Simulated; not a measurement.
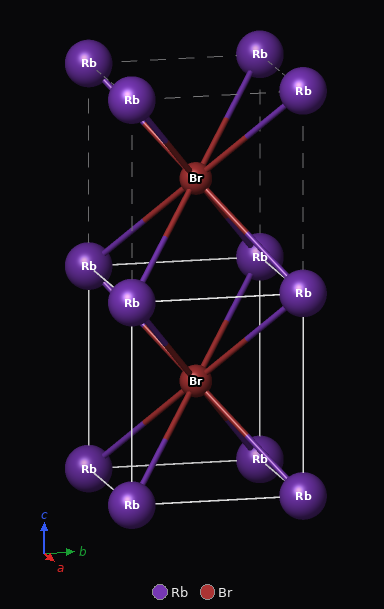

Structure drawing (ball-and-stick), viewed slightly off an axis. Solid lines give the conventional unit cell, repeated here 1×1×2 times.

RbBr, space group P4/mmm (No. 123), a = 3.80 Å, b = 3.80 Å, c = 4.46 Å, α = 90.00°, β = 90.00°, γ = 90.00°.

Calculation details: DFT PBE, scalar-relativistic, plane waves, PAW; a 420 eV plane-wave basis, k-points on a 6×6×6 grid, Gaussian smearing of 0.05 eV, no spin polarisation.

Does it come out as a metal, or with a gap?

Answer. An insulator at this level, with a gap of 3.67 eV on the k-mesh (the true edges may lie between mesh points, so the gap can be somewhat smaller).

What is the computed pressure?

Answer. The computed pressure is 2.7 GPa (compressed: it would expand). The stress isn't hydrostatic: its largest component is 4.5 GPa in size.

It goes back to a structure listed in the Materials Project. The cell was then strained or its atoms displaced on purpose. An electronic-structure calculation with the program was run on it.

The PBE single point behind this (2 atoms in its input) took 2.7 s of wall time on one thread (processor not recorded). The command was `dft run input.yaml --threads 1 --pin off --max-ram 1228MiB --backend cpu --events-out ev --progress --plain --runs-dir out`. The program was a development build.
